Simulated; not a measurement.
## Energy of CdAu along a strain of the cell

System: CdAu (P4/mmm, 2 atoms in the cell).
Method: DFT PBEsol, scalar-relativistic, plane waves, PAW, no spin polarisation.

The 5 runs differ only in the geometry, by a strain of the cell at fixed fractional positions. Against run 3, the strain is εxx = η and εyy = η. The structure derives from an entry of the Crystallography Open Database.

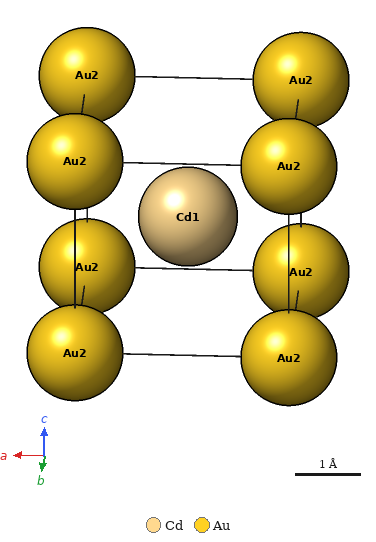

Figure 1. The structure of run 3 (spheres-only view of the cell of the calculation, seen at an oblique angle; atoms are numbered from 1 in the order of the input). An atom can appear more than once, as a periodic image.

## Input of run 3
```yaml
crystal:
  lattice:
    - [3.34, 0.0, 0.0]
    - [0.0, 3.34, 0.0]
    - [0.0, 0.0, 3.2565]
  atoms:
    - { symbol: Cd, position: [0.5, 0.5, 0.5] }
    - { symbol: Au, position: [0.0, 0.0, 0.0] }
basis:
  ecutwfc: 420
kpoints:
  mp_grid: { grid: [14, 14, 14] }
hamiltonian:
  xc: pbesol
scf:
  occupations: { method: gaussian, width: 0.15 }
output:
  forces: true
  stress: true
  eigenvalues: true
```

Command:
```bash
dft run input.yaml --threads 1 --pin off --max-ram 2560MiB --backend cpu --events-out ev --progress --plain --runs-dir out
```

Lattice vectors (Å) and fractional positions of run 3:
```
   3.340000    0.000000    0.000000
   0.000000    3.340000    0.000000
   0.000000    0.000000    3.256500
Cd  0.500000  0.500000  0.500000
Au  0.000000  0.000000  0.000000
```

Run 2 differs from it as follows:
```diff
-    - [3.34, 0.0, 0.0]
-    - [0.0, 3.34, 0.0]
+    - [3.2565, 0.0, 0.0]
+    - [0.0, 3.2565, 0.0]
```

## Results, with one run withheld

```tsv
run	strain parameter η (%)	free energy per atom, from the lowest run given (meV)	pressure (GPa)
1	−5.0000	88.04	17.03
2	−2.5000	?	?
3	0.0000	0.00	0.60
4	2.5000	11.81	−4.54
5	5.0000	49.88	−8.23
```

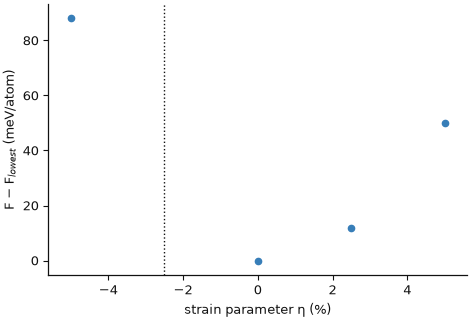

Figure 2. Free energy per atom of the runs given; the dotted line marks run 2.

What should run 2 give?

A quadratic polynomial in the coordinate, fitted to the 4 runs given, misses them by at most 2.39 meV per atom. With x = η − 0.6250, it reads F = 0.53733 − 0.32316 x + 2.6986 x² (meV per atom). At run 2 it gives 27.90 meV per atom, and the run itself gives 22.27. The fit has its minimum at η = 0.6849 %. The fit misses that run by 5.63 meV per atom.

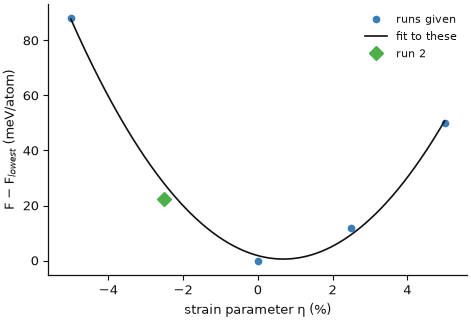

Figure 3. The fit and the withheld run.

## Output, shortened to warnings, some set-up lines, iterations and results (run 2)
```
Basis set: ecut = 420 eV, 691 PW (Γ), exchange–correlation on 48×48×48 points (8 copies of the dense FFT grid, shifted against one another)
Symmetry: 48 space group operations
k-points: 120 of 2744
Initial density: superposition of atomic densities (neutral atoms: chi_scale 0, normalization atom), corrected by the library's trained network
[...]
SCF iter   1: F=—  HF=-21191.483229 eV  |F-HF|=—  |Δ(HF+E_count)|=         —  Δρ=5.03e-3  dr2=5.80e-3  ethr=1.77e-3  ⟨swp⟩=5.0  Hψ=10835  notcnv=0
SCF iter   2: F=—  HF=-21191.482202 eV  |F-HF|=—  |Δ(HF+E_count)|=   1.03e-3  Δρ=1.85e-3  dr2=6.94e-4  ethr=1.49e-5  ⟨swp⟩=2.3  Hψ=5554  notcnv=0
SCF iter   3: F=—  HF=-21191.482068 eV  |F-HF|=—  |Δ(HF+E_count)|=   1.34e-4  Δρ=5.32e-4  dr2=3.83e-5  ethr=1.78e-6  ⟨swp⟩=2.4  Hψ=4435  notcnv=0
SCF iter   4: F=—  HF=-21191.482073 eV  |F-HF|=—  |Δ(HF+E_count)|=   5.06e-6  Δρ=8.03e-5  dr2=2.30e-6  ethr=9.83e-8  ⟨swp⟩=2.5  Hψ=4725  notcnv=0
SCF iter   5: F=—  HF=-21191.482073 eV  |F-HF|=—  |Δ(HF+E_count)|=   4.17e-7  Δρ=2.74e-5  dr2=2.83e-7  ethr=5.90e-9  ⟨swp⟩=2.4  Hψ=3881  notcnv=0
SCF iter   6: F=-21191.482073 eV  HF=-21191.482073 eV  |F-HF|=9.52e-9  |Δ(HF+E_count)|=   7.51e-8  Δρ=7.84e-6  dr2=1.46e-8  ethr=2.56e-10  ⟨swp⟩=5.2  Hψ=10091  notcnv=0
SCF 1 converged in 6 iterations: F = -21191.482073 eV  dr2 = 1.46e-8
SCF converged after 6 iterations
Free energy (F): -21191.482073 eV
Harris-Foulkes:  -21191.482073 eV  (|F-HF|=9.52e-9)
Internal energy: -21191.475660 eV  (E = F + TS)
E sigma→0 (E₀):  -21191.478866 eV
Entropy (-TS):   -0.006412 eV (-3.206 meV/atom)
Fermi energy:    19.745401 eV
--- Per-component energies (eV) ---
  E_band       = -528.094108
  E_kinetic    = 1112.247466
  E_local      = -4273.112770  (includes V_loc(G=0)·N_el)
  E_nonlocal   = 112.371853
  E_hartree    = 1960.125143
  E_xc         = -404.247709
  E_vxc        = -498.606770  (∫ρ·V_xc dr)
  E_paw        = -13578.270853  (= ΣΔE_a)
  E_vpaw       = -901.251893  (= ΣTr[D̂ρ^β])
  E_aug_tail   = 0.001351  (compensation charges beyond the density's cutoff)
  E_ewald      = -6121.241580
  E_core_change = 0.651439  (= ΣΔE_core)
  E_smearing   = -0.006412  (= −TS)
  E_closure    = 0.000000  (closes the sum)
  Σ components = -21191.482073   (vs F -21191.482073, Δ=0.00e0)
--- Forces (eV/Å), atoms counted from 1 ---
  atom   1  Cd     0.00000000    -0.00000000     0.00000000
  atom   2  Au    -0.00000000    -0.00000000    -0.00000000
  max |Σ_I F_I| component: 5.92e-29 eV/Å
--- Stress (GPa, compression-positive) ---
        7.598323      -0.000000       0.000000
       -0.000000       7.598323       0.000000
        0.000000       0.000000       7.598323
  P = ⅓ Tr σ = 7.5983 GPa (75.983 kbar)
```

Notes: Spin–orbit coupling is left out, which matters for Au.

Run times: 5 timed runs behind this (PBEsol single point; inputs of 2 atoms) took 3.6 to 8.9 s of wall time each (median 8.8 s), on one thread of Arm Neoverse V2. The hosts were shared with other jobs. The program was a development build.
